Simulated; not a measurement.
Run report: Al₄Ga₁₃N₁₅, geometry relaxation (part 2 of 2)

Al₄Ga₁₃N₁₅ (defect cell, 32 atoms in the cell); DFT PBEsol, scalar-relativistic, plane waves, PAW, no spin polarisation; cutoff 420 eV, 2×2×2 k-mesh, Gaussian smearing of 0.01 eV. The structure derives from a Materials Project entry. It belongs to a series of runs on one base structure; here: Ga on a N site (e), charge +0, atoms relaxed at the host's cell.

```
SCF converged after 12 iterations
Free energy (F): -56454.505560 eV
Harris-Foulkes:  -56454.505560 eV  (|F-HF|=2.84e-10)
Internal energy: -56454.502414 eV  (E = F + TS)
E sigma→0 (E₀):  -56454.503987 eV
Entropy (-TS):   -0.003146 eV (-0.098 meV/atom)
Fermi energy:    11.083168 eV
--- Per-component energies (eV) ---
  E_band       = -12.057554
  E_kinetic    = 3604.367862
  E_local      = -27528.751207  (includes V_loc(G=0)·N_el)
  E_nonlocal   = 6300.223876
  E_hartree    = 12672.234511
  E_xc         = -1956.653017
  E_vxc        = -2034.002006  (∫ρ·V_xc dr)
  E_paw        = -29031.658191  (= ΣΔE_a)
  E_vpaw       = -5698.365370  (= ΣTr[D̂ρ^β])
  E_aug_tail   = 0.000254  (compensation charges beyond the density's cutoff)
  E_ewald      = -20525.983252
  E_core_change = 11.716750  (= ΣΔE_core)
  E_smearing   = -0.003146  (= −TS)
  E_closure    = -0.000000  (closes the sum)
  Σ components = -56454.505560   (vs F -56454.505560, Δ=0.00e0)
--- Forces (eV/Å), atoms counted from 1 ---
  atom   1  Al    -0.00340940    -0.00340940    -0.01522470
  atom   2  Al     0.01309337     0.01309337    -0.01309337
  atom   3  Al     0.01522470    -0.00340940     0.00340940
  atom   4  Al    -0.00340940     0.01522470     0.00340940
  atom   5  Ga     0.01489182     0.01489182    -0.01563461
  atom   6  Ga     0.00378015     0.00378015     0.00250777
  atom   7  Ga    -0.00931124     0.00631307     0.00565887
  atom   8  Ga     0.00631307    -0.00931124     0.00565887
  atom   9  Ga     0.00378015    -0.00250777    -0.00378015
  atom  10  Ga     0.00631307    -0.00565887     0.00931124
  atom  11  Ga     0.01489182     0.01563461    -0.01489182
  atom  12  Ga    -0.00931124    -0.00565887    -0.00631307
  atom  13  Ga    -0.00250777     0.00378015    -0.00378015
  atom  14  Ga    -0.00565887     0.00631307     0.00931124
  atom  15  Ga    -0.00565887    -0.00931124    -0.00631307
  atom  16  Ga     0.01563461     0.01489182    -0.01489182
  atom  17  Ga    -0.00717206    -0.00717206     0.00717206
  atom  18  N     -0.00053797    -0.00053797     0.00337933
  atom  19  N     -0.00053797    -0.00337933     0.00053797
  atom  20  N     -0.00337933    -0.00053797     0.00053797
  atom  21  N     -0.01569224     0.00274105    -0.00274105
  atom  22  N     -0.00135193    -0.00974724    -0.00917982
  atom  23  N     -0.00135193     0.00917982     0.00974724
  atom  24  N      0.00375780    -0.01637013     0.01637013
  atom  25  N      0.00274105    -0.01569224    -0.00274105
  atom  26  N     -0.00974724    -0.00135193    -0.00917982
  atom  27  N     -0.01637013     0.00375780     0.01637013
  atom  28  N      0.00917982    -0.00135193     0.00974724
  atom  29  N      0.00274105     0.00274105     0.01569224
  atom  30  N     -0.01637013    -0.01637013    -0.00375780
  atom  31  N     -0.00974724     0.00917982     0.00135193
  atom  32  N      0.00917982    -0.00974724     0.00135193
  max |Σ_I F_I| component: 2.63e-6 eV/Å
--- Band table (eV) ---
  k-point 0: bands = ["-6.0104", "-5.9947", "-5.9947", "-5.7662", "-5.4657", "-5.4190", "-5.4190", "-5.3498", "-5.3498", "-5.3220", "-5.3220", "-5.3159", "-5.2879", "-5.2348", "-5.2348", "-3.9851", "-3.9851", "-3.9698", "-3.9625", "-3.9625", "-3.9180", "-3.9161", "-3.9026", "-3.9026", "-3.9006", "-3.8809", "-3.8809", "-3.8650", "-3.8650", "-3.8394", "-3.8394", "-3.8332", "-3.8003", "-3.7999", "-3.7931", "-3.7931", "-3.7732", "-3.7675", "-3.7675", "-3.7488", "-3.7488", "-3.7471", "-3.7320", "-3.7320", "-3.7080", "-3.7080", "-3.7065", "-3.6916", "-3.6672", "-3.6672", "-3.6521", "-3.6467", "-3.6467", "-3.6220", "-3.6189", "-3.6189", "-3.5767", "-3.5733", "-3.5540", "-3.5540", "-3.5204", "-3.5204", "-3.4904", "-3.4757", "-3.2335", "-3.2077", "-3.2077", "-3.0265", "-3.0265", "-2.5905", "-2.5905", "-2.4916", "-2.4916", "-2.4805", "-2.4232", "-2.4232", "-2.4124", "-2.2773", "-2.1932", "-2.1932", "2.1734", "3.1271", "3.1271", "3.2321", "3.2321", "3.3790", "3.4611", "3.7093", "3.7093", "3.9661", "3.9781", "3.9781", "4.4221", "5.4792", "5.4792", "5.5137", "5.8411", "6.0162", "6.0959", "6.0959", "6.2999", "6.2999", "6.3562", "6.3562", "6.4200", "6.6982", "6.7189", "6.7189", "7.3098", "7.3098", "7.3222", "7.3720", "7.3720", "7.4592", "7.5047", "7.6122", "7.6122", "7.7079", "8.1745", "8.1745", "8.3290", "8.6790", "8.6790", "8.7772", "8.7772", "8.8123", "11.0752", "11.0752", "11.1886", "13.6200", "13.6338", "13.6338", "13.9867", "14.4234", "14.4234", "14.4653", "14.7359", "14.7359", "14.9437", "15.0307", "15.0307", "15.0458", "15.1481", "15.1481", "16.1559", "16.8238", "16.8238", "17.0409", "17.3092", "17.3092", "17.3745", "17.6802", "17.6802", "17.8672", "18.0983", "18.0983", "18.2115", "18.7628", "19.0192", "19.0192"]
  k-point 1: bands = ["-6.3168", "-5.7717", "-5.7204", "-5.6327", "-5.6249", "-5.5114", "-5.4416", "-5.3940", "-5.3886", "-5.3522", "-5.3333", "-5.2735", "-5.2690", "-5.2314", "-5.2044", "-3.9973", "-3.9930", "-3.9631", "-3.9596", "-3.9569", "-3.9316", "-3.9253", "-3.9223", "-3.9053", "-3.9027", "-3.8799", "-3.8745", "-3.8582", "-3.8549", "-3.8479", "-3.8467", "-3.8309", "-3.8254", "-3.8232", "-3.7970", "-3.7887", "-3.7764", "-3.7753", "-3.7645", "-3.7509", "-3.7420", "-3.7333", "-3.7306", "-3.7170", "-3.7150", "-3.7071", "-3.6964", "-3.6881", "-3.6690", "-3.6564", "-3.6535", "-3.6363", "-3.6360", "-3.6184", "-3.6124", "-3.6086", "-3.5909", "-3.5566", "-3.5400", "-3.5382", "-3.4867", "-3.4250", "-3.4004", "-3.3437", "-3.2934", "-3.2169", "-3.1446", "-3.1292", "-3.0663", "-3.0122", "-2.7785", "-2.7186", "-2.7123", "-2.4781", "-2.3756", "-2.2708", "-2.2320", "-2.1242", "-2.0945", "-2.0029", "2.2529", "2.6942", "2.9629", "3.1492", "3.3709", "3.4982", "3.5681", "3.6305", "3.8934", "3.9102", "4.3235", "4.4830", "4.8351", "5.0724", "5.0841", "5.4497", "5.5069", "5.5695", "5.6109", "6.2045", "6.2134", "6.2842", "6.3664", "6.4577", "6.9448", "6.9899", "7.0216", "7.1075", "7.1133", "7.1494", "7.1866", "7.3428", "7.4053", "7.4108", "7.4933", "7.8335", "7.9123", "7.9636", "8.1508", "8.2427", "8.2552", "8.3910", "8.4197", "8.5615", "8.6628", "8.6782", "10.7444", "11.0122", "11.0928", "12.6329", "13.4525", "13.8156", "14.2620", "14.4302", "14.4926", "14.9999", "15.0222", "15.0821", "15.2828", "15.4818", "15.6786", "15.9122", "15.9672", "16.1439", "16.2080", "16.7208", "16.7828", "17.1315", "17.2124", "17.2245", "17.3565", "17.4019", "17.5202", "17.7071", "17.7412", "18.0004", "18.1405", "18.2062", "18.5858", "18.6179"]
--- Relaxed structure (11 steps of the walk, 9 accepted, 0 SCFs on fresh bases) ---
  F+E_penalty+E_count = -56454.50556026 eV   max|allowed force component| = 1.637e-2 eV/Å
  atoms:
    - { symbol: Al, position: [-0.00511793373545467, -0.005117933735454669, -0.006033033095204394] }
    - { symbol: Al, position: [0.5000000000000001, 0.5000000000000001, 0.042222551301579675] }
    - { symbol: Al, position: [0.5, 0.005117933735454668, 0.4990849006402503] }
    - { symbol: Al, position: [0.005117933735454669, 0.5, 0.4990849006402503] }
    - { symbol: Ga, position: [0.2076084465408847, 0.20760844654088476, 0.465418222176814] }
    - { symbol: Ga, position: [0.752239003772803, 0.752239003772803, 0.508680513675042] }
    - { symbol: Ga, position: [0.754457359545329, 0.25946347295011707, 0.002302611912548963] }
    - { symbol: Ga, position: [0.25946347295011707, 0.754457359545329, 0.002302611912548963] }
    - { symbol: Ga, position: [0.24776099622719683, 0.49999999999999994, 0.25644150990223885] }
    - { symbol: Ga, position: [0.7405365270498829, -0.005006113404787987, 0.24283913896243192] }
    - { symbol: Ga, position: [0.7923915534591153, 0.5, 0.7578097756359291] }
    - { symbol: Ga, position: [0.24554264045467095, 0.00500611340478796, 0.7478452523672199] }
    - { symbol: Ga, position: [0.49999999999999994, 0.24776099622719683, 0.25644150990223885] }
    - { symbol: Ga, position: [-0.005006113404787987, 0.7405365270498829, 0.24283913896243192] }
    - { symbol: Ga, position: [0.00500611340478796, 0.24554264045467095, 0.7478452523672199] }
    - { symbol: Ga, position: [0.5000000000000001, 0.7923915534591153, 0.7578097756359292] }
    - { symbol: Ga, position: [0.5000000000000001, 0.5000000000000001, 0.735274993783404] }
    - { symbol: N, position: [-0.0005158914972582251, -0.0005158914972582251, 0.7551822319351541] }
    - { symbol: N, position: [0.0005158914972582529, 0.5, 0.25569812343241227] }
    - { symbol: N, position: [0.5, 0.0005158914972582529, 0.25569812343241227] }
    - { symbol: N, position: [0.49999999999999994, 0.760103016777777, 0.4942584087085518] }
    - { symbol: N, position: [-0.018655579268152284, 0.24544992356402595, 0.4910538868650822] }
    - { symbol: N, position: [0.0186555792681522, 0.7641055028321783, 0.009709466133234423] }
    - { symbol: N, position: [0.5, 0.2513106235145606, 0.003705225361694861] }
    - { symbol: N, position: [0.760103016777777, 0.49999999999999994, 0.4942584087085518] }
    - { symbol: N, position: [0.24544992356402595, -0.018655579268152284, 0.4910538868650822] }
    - { symbol: N, position: [0.2513106235145606, 0.5, 0.003705225361694861] }
    - { symbol: N, position: [0.7641055028321783, 0.0186555792681522, 0.009709466133234423] }
    - { symbol: N, position: [0.23989698322222291, 0.23989698322222291, 0.23415539193077475] }
    - { symbol: N, position: [0.7486893764854393, 0.7486893764854393, 0.2523946018471342] }
    - { symbol: N, position: [0.7545500764359742, 0.23589449716782174, 0.7456039633010565] }
    - { symbol: N, position: [0.23589449716782174, 0.7545500764359742, 0.7456039633010565] }
```

Trajectory as extended XYZ (Å, eV, eV/Å), 3 of the 11 frames kept, from step=1 to step=11:
```
32
Lattice="-4.4676 4.4676 4.4676 4.4676 -4.4676 4.4676 4.4676 4.4676 -4.4676" Properties=species:S:1:pos:R:3:forces:R:3 step=1 energy=-56449.67408
Al    0.0000    0.0000    0.0000   -0.0731  -0.0731  -0.0918
Al    0.0000    0.0000    4.4676    5.8384   5.8384  -5.8384
Al    0.0000    4.4676    0.0000    0.0918  -0.0731   0.0731
Al    4.4676    0.0000    0.0000   -0.0731   0.0918   0.0731
Ga    2.2338    2.2338    0.0000   -4.5121  -4.5121  -4.5712
Ga    2.2338    2.2338    4.4676    0.0732   0.0732  -0.0528
Ga   -2.2338    2.2338    4.4676   -0.0043  -0.0088   0.0741
Ga    2.2338   -2.2338    4.4676   -0.0088  -0.0043   0.0741
Ga    2.2338    0.0000    2.2338    0.0732   0.0528  -0.0732
Ga   -2.2338    4.4676    2.2338   -0.0088  -0.0741   0.0043
Ga    2.2338    4.4676    2.2338   -4.5121   4.5712   4.5121
Ga    2.2338    4.4676   -2.2338   -0.0043  -0.0741   0.0088
Ga    0.0000    2.2338    2.2338    0.0528   0.0732  -0.0732
Ga    4.4676   -2.2338    2.2338   -0.0741  -0.0088   0.0043
Ga    4.4676    2.2338   -2.2338   -0.0741  -0.0043   0.0088
Ga    4.4676    2.2338    2.2338    4.5712  -4.5121   4.5121
Ga    3.3732    3.3732    1.0944   -0.9846  -0.9846   0.9846
N     3.3732    3.3732   -3.3732   -0.0020  -0.0020   0.0164
N     3.3732   -1.0944    1.0944   -0.0020  -0.0164   0.0020
N    -1.0944    3.3732    1.0944   -0.0164  -0.0020   0.0020
N     3.3732    1.0944    3.3732   -0.1123  -0.3537   0.3537
N     3.3732    1.0944   -1.0944   -0.0089  -0.4606  -0.4704
N     3.3732   -3.3732    3.3732   -0.0089   0.4704   0.4606
N    -1.0944    1.0944    3.3732   -0.0510   0.2591  -0.2591
N     1.0944    3.3732    3.3732   -0.3537  -0.1123   0.3537
N     1.0944    3.3732   -1.0944   -0.4606  -0.0089  -0.4704
N     1.0944   -1.0944    3.3732    0.2591  -0.0510  -0.2591
N    -3.3732    3.3732    3.3732    0.4704  -0.0089   0.4606
N     1.0944    1.0944    1.0944   -0.3537  -0.3537   0.1123
N     1.0944    1.0944    5.5621    0.2591   0.2591   0.0510
N     1.0944    5.5621    1.0944   -0.4606   0.4704   0.0089
N     5.5621    1.0944    1.0944    0.4704  -0.4606   0.0089
32
Lattice="-4.4676 4.4676 4.4676 4.4676 -4.4676 4.4676 4.4676 4.4676 -4.4676" Properties=species:S:1:pos:R:3:forces:R:3 step=6 energy=-56454.49698
Al   -0.0323   -0.0323   -0.0169   -0.0053  -0.0053   0.0004
Al    0.1972    0.1972    4.2704    0.0325   0.0325  -0.0325
Al    0.0169    4.4353    0.0323   -0.0004  -0.0053   0.0053
Al    4.4353    0.0169    0.0323   -0.0053  -0.0004   0.0053
Ga    2.0653    2.0653   -0.1864    0.0158   0.0158  -0.0107
Ga    2.2758    2.2758    4.4493    0.0108   0.0108  -0.0016
Ga   -2.1983    2.2159    4.5116   -0.0108   0.0157   0.0011
Ga    2.2159   -2.1983    4.5116    0.0157  -0.0108   0.0011
Ga    2.2758    0.0183    2.1918    0.0108   0.0016  -0.0108
Ga   -2.2517    4.4236    2.1983    0.0157  -0.0011   0.0108
Ga    2.0653    4.6540    2.4023    0.0158   0.0107  -0.0158
Ga    2.2694    4.4236   -2.2159   -0.0108  -0.0011  -0.0157
Ga    0.0183    2.2758    2.1918    0.0016   0.0108  -0.0108
Ga    4.4236   -2.2517    2.1983   -0.0011   0.0157   0.0108
Ga    4.4236    2.2694   -2.2159   -0.0011  -0.0108  -0.0157
Ga    4.6540    2.0653    2.4023    0.0107   0.0158  -0.0158
Ga    3.3389    3.3389    1.1287   -0.0327  -0.0327   0.0327
N     3.3743    3.3743   -3.3741    0.0020   0.0020   0.0073
N     3.3743   -1.0936    1.0933    0.0020  -0.0073  -0.0020
N    -1.0936    3.3743    1.0933   -0.0073   0.0020  -0.0020
N     3.3694    1.0334    3.4342   -0.0198   0.0036  -0.0036
N     3.3693    1.0253   -1.1650    0.0045   0.0027   0.0003
N     3.3693   -3.3026    3.4423    0.0045  -0.0003  -0.0027
N    -1.0905    1.1490    3.3186    0.0056  -0.0328   0.0328
N     1.0334    3.3694    3.4342    0.0036  -0.0198  -0.0036
N     1.0253    3.3693   -1.1650    0.0027   0.0045   0.0003
N     1.1490   -1.0905    3.3186   -0.0328   0.0056   0.0328
N    -3.3026    3.3693    3.4423   -0.0003   0.0045  -0.0027
N     1.0334    1.0334    1.0982    0.0036   0.0036   0.0198
N     1.1490    1.1490    5.5581   -0.0328  -0.0328  -0.0056
N     1.0253    5.6326    1.0983    0.0027  -0.0003  -0.0045
N     5.6326    1.0253    1.0983   -0.0003   0.0027  -0.0045
32
Lattice="-4.4676 4.4676 4.4676 4.4676 -4.4676 4.4676 4.4676 4.4676 -4.4676" Properties=species:S:1:pos:R:3:forces:R:3 step=11 energy=-56454.50556
Al   -0.0270   -0.0270   -0.0188   -0.0034  -0.0034  -0.0152
Al    0.1886    0.1886    4.2790    0.0131   0.0131  -0.0131
Al    0.0188    4.4407    0.0270    0.0152  -0.0034   0.0034
Al    4.4407    0.0188    0.0270   -0.0034   0.0152   0.0034
Ga    2.0793    2.0793   -0.2243    0.0149   0.0149  -0.0156
Ga    2.2726    2.2726    4.4489    0.0038   0.0038   0.0025
Ga   -2.2012    2.2217    4.5195   -0.0093   0.0063   0.0057
Ga    2.2217   -2.2012    4.5195    0.0063  -0.0093   0.0057
Ga    2.2726    0.0188    2.1950    0.0038  -0.0025  -0.0038
Ga   -2.2459    4.4157    2.2012    0.0063  -0.0057   0.0093
Ga    2.0793    4.6919    2.3883    0.0149   0.0156  -0.0149
Ga    2.2665    4.4157   -2.2217   -0.0093  -0.0057  -0.0063
Ga    0.0188    2.2726    2.1950   -0.0025   0.0038  -0.0038
Ga    4.4157   -2.2459    2.2012   -0.0057   0.0063   0.0093
Ga    4.4157    2.2665   -2.2217   -0.0057  -0.0093  -0.0063
Ga    4.6919    2.0793    2.3883    0.0156   0.0149  -0.0149
Ga    3.2849    3.2849    1.1827   -0.0072  -0.0072   0.0072
N     3.3739    3.3739   -3.3785   -0.0005  -0.0005   0.0034
N     3.3739   -1.0891    1.0938   -0.0005  -0.0034   0.0005
N    -1.0891    3.3739    1.0938   -0.0034  -0.0005   0.0005
N     3.3702    1.0461    3.4215   -0.0157   0.0027  -0.0027
N     3.3738    1.0139   -1.1806   -0.0014  -0.0097  -0.0092
N     3.3738   -3.2870    3.4537   -0.0014   0.0092   0.0097
N    -1.0945    1.1276    3.3400    0.0038  -0.0164   0.0164
N     1.0461    3.3702    3.4215    0.0027  -0.0157  -0.0027
N     1.0139    3.3738   -1.1806   -0.0097  -0.0014  -0.0092
N     1.1276   -1.0945    3.3400   -0.0164   0.0038   0.0164
N    -3.2870    3.3738    3.4537    0.0092  -0.0014   0.0097
N     1.0461    1.0461    1.0974    0.0027   0.0027   0.0157
N     1.1276    1.1276    5.5621   -0.0164  -0.0164  -0.0038
N     1.0139    5.6482    1.0939   -0.0097   0.0092   0.0014
N     5.6482    1.0139    1.0939    0.0092  -0.0097   0.0014
```

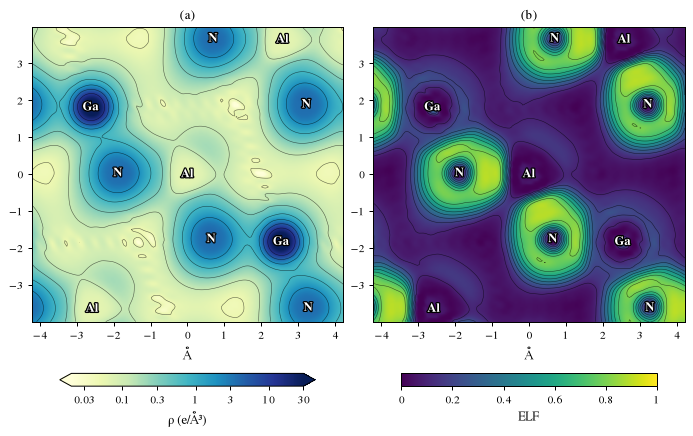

Fig. 1: (a) valence charge density (pseudo); (b) electron localisation function on the (100) plane of the calculation cell. Al–N (1.87 Å): ρ is about 0.71 e/Å³ halfway; the ELF is about 0.90 at the midpoint. Ga–N (1.93 Å): ρ at the midpoint is about 0.8 e/Å³; the ELF is about 0.50 at the midpoint. Al–N (1.89 Å): ρ at the midpoint is about 0.69 e/Å³; the ELF peaks at about 0.90 between the atoms (a polar covalent bond). Ga–N (1.93 Å): ρ is about 0.8 e/Å³ halfway; the ELF is about 0.50 at the midpoint. Away from the nuclei the density in this plane falls to 0.007 e/Å³ at its lowest. The fields are those of the smooth PAW valence density.

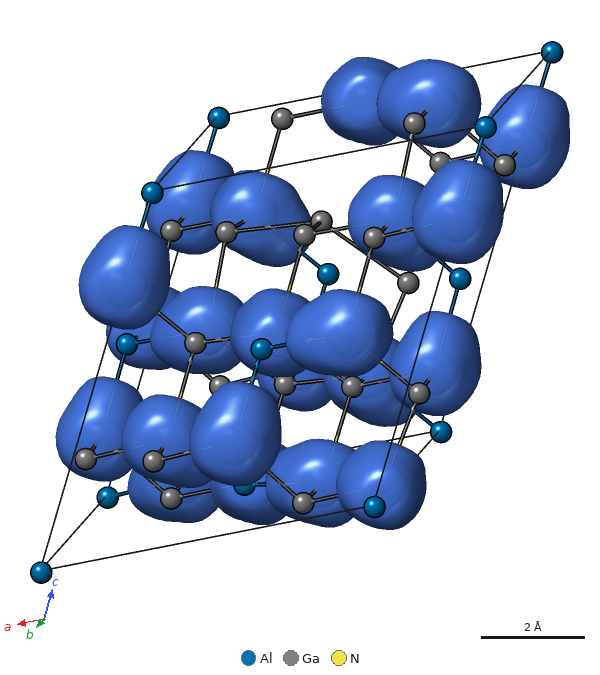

Fig. 2: Isosurface of the ELF at 0.7 (blue), seen at an oblique angle. Core shells and regions of very low density are left out. Sticks mark near contacts. The outline is the calculation cell. Ga–N (1.91 Å): the ELF is about 0.50 at the midpoint.

Results in brief:

```json
{"quantity": "outcome", "value": "converged"}
{"quantity": "electrons treated", "value": "256"}
{"quantity": "free energy", "value": "−56454.5056 eV"}
{"quantity": "Fermi energy", "value": "11.083 eV"}
{"quantity": "gap on the k-point mesh", "value": "0.02 eV"}
{"quantity": "final volume", "value": "356.69 Å³"}
{"quantity": "largest force (length of the vector) at the end", "value": "0.026 eV/Å"}
{"quantity": "wall time", "value": "87 s (CPU time 5.6 min)"}
{"quantity": "peak memory", "value": "0.91 GiB"}
```

Remarks:

The k-point mesh may be coarse for a cell of this size, so the results may not be converged.

Hardware: 4 threads of Arm Neoverse V1. The machine was shared, and the program was a development build.
